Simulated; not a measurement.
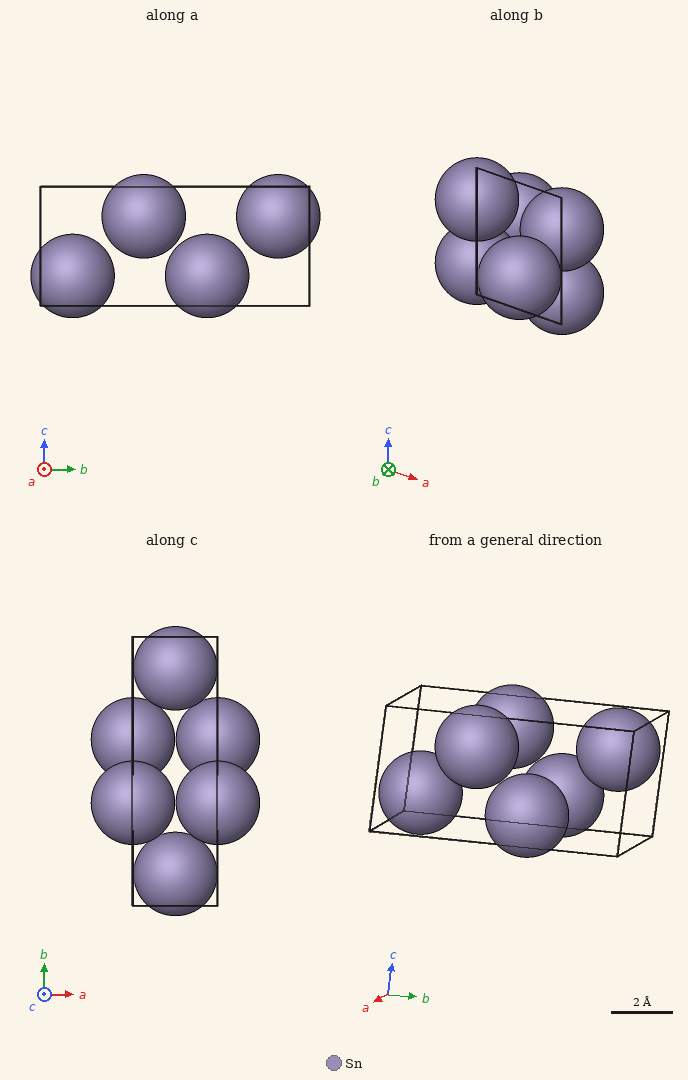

We look at a space-filling model of the crystal along the a axis, along the b axis, along the c axis and from a general direction. The box is the conventional unit cell; atoms on or close to its faces, edges and corners are drawn wherever they repeat.

Cell: a = 2.96 Å, b = 8.85 Å, c = 4.16 Å, α = 90.00°, β = 109.48°, γ = 90.00°.

### How many atoms does the box hold, once sharing is allowed for?

4 (tin), counting shared atoms by their share.

### To which lattice type does it belong?

Base-centred monoclinic.

### Which of the 230 space groups is it?

C2/c (No. 15), with Sn on 4e.

The structure was taken from a structure listed in the Materials Project. The cell was then strained or its atoms displaced on purpose. It was run through an electronic-structure code as a DFT input.

At this level of theory the cell isn't at rest (compressed, at 7 GPa), so its distances can differ from those at equilibrium, the more so the softer the solid.

Time and hardware: the PBE single point behind this (2 atoms in its input) needed 45 s of wall time on one thread (processor not recorded). Command: `dft run input.yaml --threads 1 --pin off --max-ram 1331MiB --backend cpu --events-out ev --progress --plain --runs-dir out`. The program was a development build.
